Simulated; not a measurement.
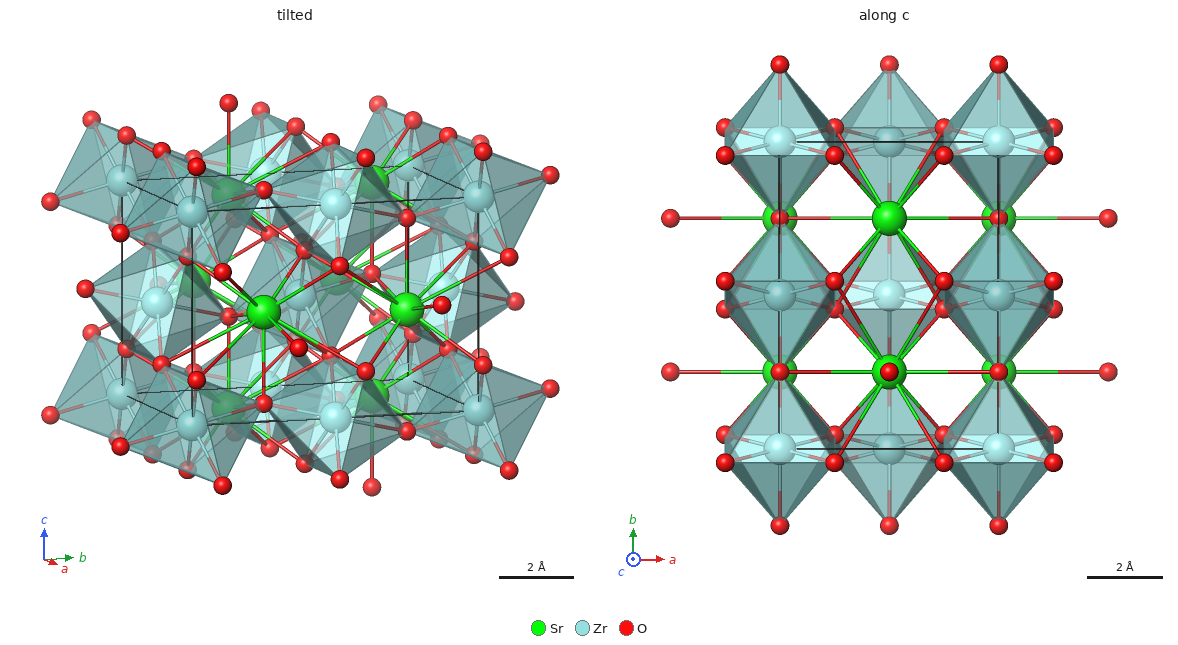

A polyhedral picture of a crystal structure, seen slightly off an axis and along the c axis. The outline marks the conventional unit cell. A few atoms beyond the faces are included. Cell: a = 5.86 Å, b = 8.23 Å, c = 5.87 Å, α = 90.00°, β = 90.00°, γ = 90.00°.

It goes back to a structure listed in the Materials Project. Earlier steps of the study, as a rule a relaxation of our own, may have changed the cell and positions, so they can lie some per cent off the listed ones. The program was used for an electronic-structure calculation on it.

**Explain the picture.**

Formula: SrZrO3. The symmetry is that of Imma (No. 74), on a body-centred orthorhombic lattice. Content of the cell: 4 Sr, 4 Zr, 12 O (Z = 4). By contacts within bonding range, the coordination numbers are Sr 11, Zr 6 and O 5 to 6 (mean 5.7).

Results below were computed with DFT r2SCAN, scalar-relativistic, plane waves, PAW; the settings were a kinetic-energy cutoff of 500 eV, k-points about 0.25 Å⁻¹ apart, Gaussian smearing of 0.02 eV, no spin polarisation.

**Is it conducting or gapped at this level?**

An insulator at this level, with a gap of 4.09 eV, indirect.

**List the Bader charges.**

Sr +1.62 e; Zr +2.65 e; O -1.42 e.

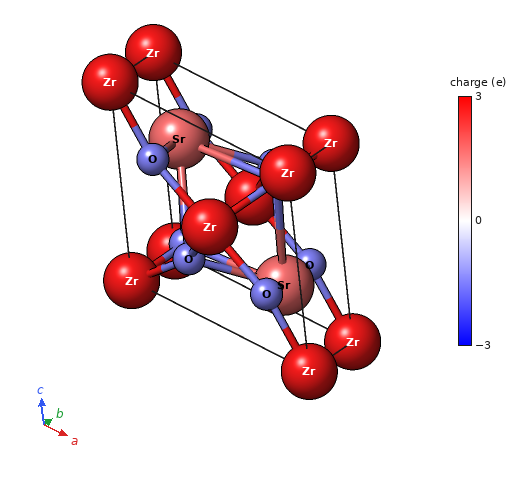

The atoms coloured by those charges. The run's cell of 10 atoms is drawn, so axes and origin can differ from the first picture.

**Is the structure relaxed at this level of theory?**

No. The largest force is 0.06 eV/Å, on O. The pressure is -2.8 GPa, so the cell would contract.

Timing: a run of the r2SCAN single point behind this (10 atoms in its input) took 2.7 min of wall time on one thread of Intel Xeon 6975P-C (Granite Rapids), with a peak memory of 1.4 GiB. Command: `dft run input.yaml --threads 1 --pin off --max-ram 2560MiB --backend cpu --events-out ev --progress --plain --runs-dir out`. The host was shared with other jobs. The program was a development build.
